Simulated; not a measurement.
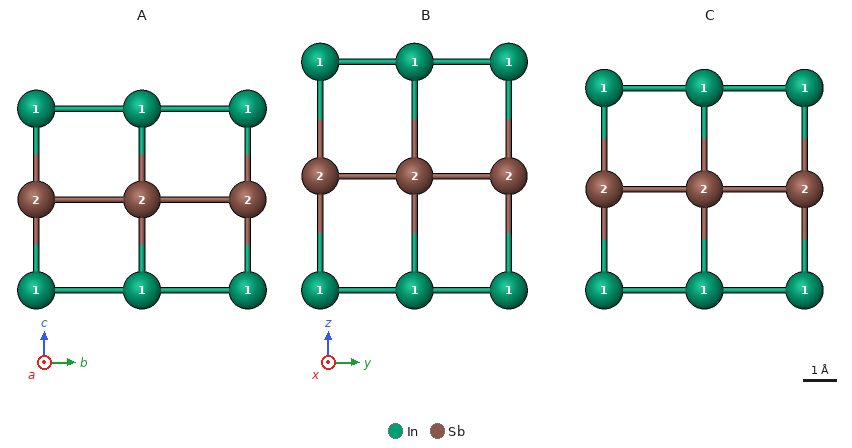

A scan of crystalline InSb (P4/mmm): the ratio of the cell's length along z to its lengths across, counted as 1 for the reference, is changed at fixed volume (a c/a path), with the atoms kept at their fractional coordinates. x, y and z are the Cartesian axes of the input. Style: ball-and-stick. Shown: the cell of the calculation, repeated 3 × 2 × 1 with one cell outlined, along the a axis.

These are results of DFT LDA, scalar-relativistic, plane waves, PAW, not measurements. (plane-wave cutoff 420 eV; k-point mesh 18 × 18 × 10; occupations gaussian; smearing width 0.15 eV; no spin polarisation). Energies (free energies at the smearing named) are counted from the cell as listed in its source, which wasn't relaxed.

> Rank the frames from lowest to highest energy.

Lowest first: C (the relative ratio 1.00, 0.0 meV/atom), A (the relative ratio 0.85, 131.1 meV/atom), B (the relative ratio 1.20, 143.7 meV/atom). Over the whole scan: the lowest computed point lies at the relative ratio 1.00 (0.0 meV/atom). At the ends of the scan the energy is 131.1 meV/atom (0.85) and 143.7 meV/atom (1.20). The unrelaxed reference is under a pressure of −3.5 GPa. The distortion keeps the space group P4/mmm. At the relative ratio 1.20 the cell of the drawing goes a 3.077 → 2.895 Å, b 3.077 → 2.895 Å, c 6.215 → 7.019 Å.

Cost: 6 of the runs behind this (LDA single point; inputs of 2 atoms) took 18 to 21 s of wall time each (median 19 s), on one thread (processor not recorded). The program was a development build.
